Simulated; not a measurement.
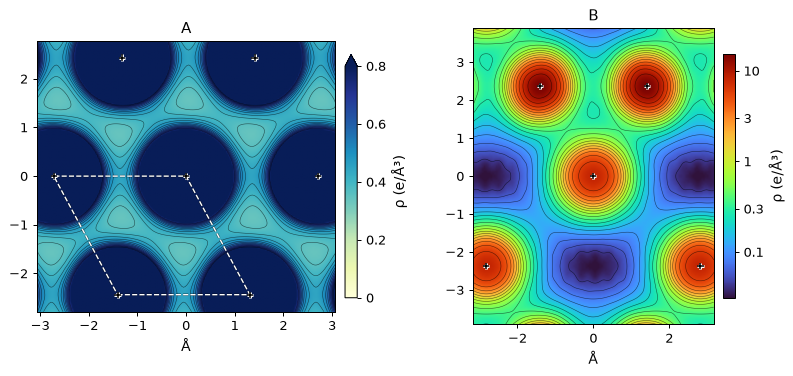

The valence electron density of 2 systems, each on a plane through atoms (crosses mark nuclei in the plane).

The calculation used an electronic-structure code, Kohn-Sham DFT of a periodic cell, PBEsol, built-in PAW.

System 1: BiRh, the (110) plane of the conventional cell. Space group P6₃/mmc.

System 2: Re, the (010) plane of the conventional cell. Space group P2₁/m; a cell that goes back to a database of computed crystals (as listed there, or changed since), not necessarily the ambient phase; computed pressure about −6 GPa in this cell.

Q: Which map belongs to which system?

A: Panel A is system 2, Re: the plane holds Re. Re–Re (2.72 Å): ρ is about 0.45 e/Å³ halfway. Panel B is system 1, BiRh: the plane holds Bi and Rh. Bi–Rh (2.76 Å): ρ is about 0.37 e/Å³ halfway.

Of two timed runs behind this (inputs of 4 atoms), the shorter needed 9.8 s of wall time and the longer 27 s, on 1 to 2 threads of Arm Neoverse V1 or Intel Xeon at 2.3 GHz. The hosts were shared, so the times are rough. The program was a development build.
